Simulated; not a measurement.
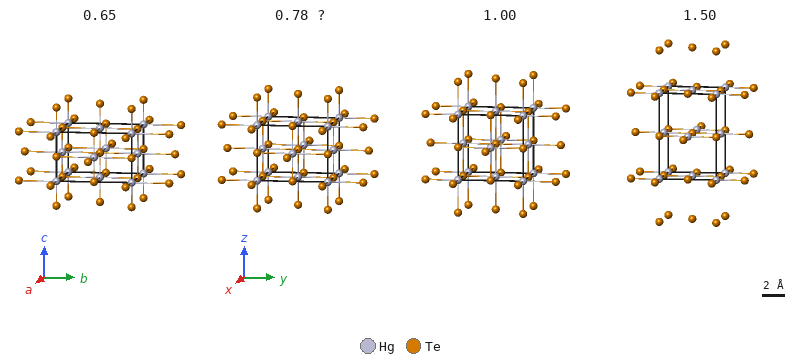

Energy scan for a crystal of HgTe (Fm-3m), in which the ratio of the cell's length along z to its lengths across, counted as 1 for the reference, is changed at fixed volume (a tetragonal or Bain path), with the atoms kept at their fractional coordinates. x, y and z are the Cartesian axes of the input. Style: ball-and-stick. Shown: the conventional cell (4 times the calculation's cell), along the a axis, with a slight tilt. Lengths and directions refer to the drawn axes.

Theory: DFT PBE, scalar-relativistic, plane waves, PAW. Settings: plane-wave cutoff 420 eV; k-point mesh 8 × 8 × 8; occupations gaussian; smearing width 0.15 eV; no spin polarisation. Energies (free energies at the smearing named) are counted from the cell as listed in its source, which wasn't relaxed.

```json
{"axial ratio over its reference value": "0.650", "E − E(ref) (meV/atom)": "1387"}
{"axial ratio over its reference value": "0.707", "E − E(ref) (meV/atom)": "744"}
{"axial ratio over its reference value": "0.780", "E − E(ref) (meV/atom)": "?"}
{"axial ratio over its reference value": "0.850", "E − E(ref) (meV/atom)": "102"}
{"axial ratio over its reference value": "0.920", "E − E(ref) (meV/atom)": "18"}
{"axial ratio over its reference value": "0.960", "E − E(ref) (meV/atom)": "3"}
{"axial ratio over its reference value": "1.000", "E − E(ref) (meV/atom)": "0"}
{"axial ratio over its reference value": "1.050", "E − E(ref) (meV/atom)": "3"}
{"axial ratio over its reference value": "1.100", "E − E(ref) (meV/atom)": "15"}
{"axial ratio over its reference value": "1.200", "E − E(ref) (meV/atom)": "55"}
{"axial ratio over its reference value": "1.300", "E − E(ref) (meV/atom)": "119"}
{"axial ratio over its reference value": "1.414", "E − E(ref) (meV/atom)": "236"}
{"axial ratio over its reference value": "1.500", "E − E(ref) (meV/atom)": "371"}
```

### One row is withheld. What is its energy?

A straight line between the two neighbours gives 416 meV/atom. A cubic through the four nearest rows (0.650, 0.707, 0.850, 0.920) gives, with Lagrange weights, (−0.2324)(1387) + (0.7338)(744) + (0.6636)(102) + (−0.1650)(18) = 288 meV/atom. The calculation gives 304 meV/atom, so the cubic is 16 meV/atom too low and the straight line 112 meV/atom too high, as the curve bends upwards here.

The whole profile:

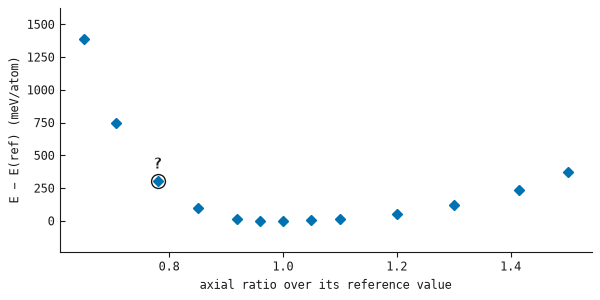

Run times: 13 of the runs behind this (PBE single point; inputs of 2 atoms) took 1.7 to 3.5 s of wall time each (median 3.1 s), on one thread of Arm Neoverse V2. Launch command: `dft run input.yaml --threads 1 --pin off --max-ram 2560MiB --backend cpu --events-out ev --progress --plain --runs-dir out`. The hosts were shared, and the program was a development build.
